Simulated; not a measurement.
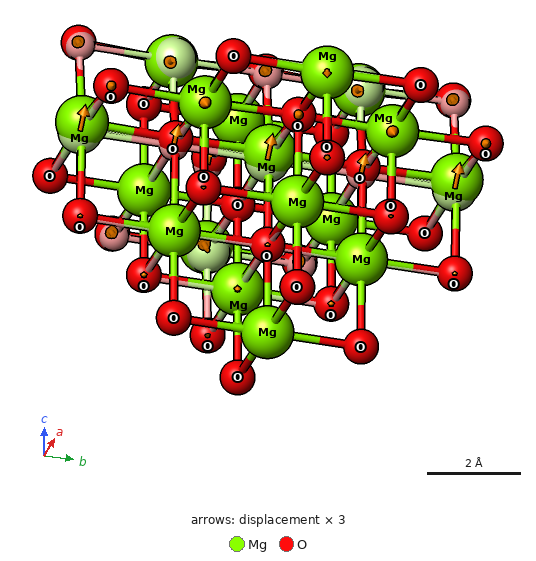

This is a constrained relaxation of a slab of composition MgO (cut from the Fm-3m phase). The starting structure is drawn faded, the final one solid; orange arrows show the displacements, magnified 3 times.

Style: ball-and-stick. Shown: the atoms within 5.0 Å of the atom that moves most (axes of the 1 × 2 repeat of the cell, outlined in the plane, without the vacuum (origin shifted)), from a free direction.

Case: stripe over 1.5 of 3 cells, two steps. 12 atoms are held fixed.

All numbers below come from an electronic-structure code, DFT PBE, scalar-relativistic, plane waves, PAW. Settings: plane-wave cutoff 420 eV; k-point mesh 2 × 6 × 1; occupations gaussian; smearing width 0.05 eV; no spin polarisation; dipole correction; atoms relaxed in a fixed cell; force threshold 0.02 eV/Å; at most 45 steps.

### What happened in the run?

The largest moves, 0.21 Å, are those of Mg atoms. By element the largest moves are Mg 0.21 Å, O 0.17 Å. The cell doesn't change. Near-neighbour distances that change, for instance: Mg–O 2.127 → 1.959 Å, Mg–O 2.127 → 2.268 Å, Mg–O 2.127 → 2.229 Å, Mg–O 2.127 → 2.026 Å. Bond angles that change, for instance: Mg–O–Mg 90.0° → 103.9°, O–Mg–O 90.0° → 102.0°, Mg–O–Mg 180.0° → 169.1°. After 4 accepted moves (5 points after the start) the energy has fallen by 0.790 eV per cell of the calculation. The largest force component left free by the constraints goes from 1.5 to 0.011 eV/Å. 1 step only repeated the SCF at the same geometry.

Time and hardware: a run of the PBE relaxation behind this (42 atoms in its input) needed 3.5 min (wall time) on 4 threads of Intel Xeon Platinum 8488C (Sapphire Rapids), with a peak memory of 4.2 GiB. Command: `dft run input.yaml --threads 4 --pin off --max-ram 11264MiB --backend cpu --events-out ev --progress --plain --runs-dir out`. The host was shared, so the time is rough. The program was a development build.
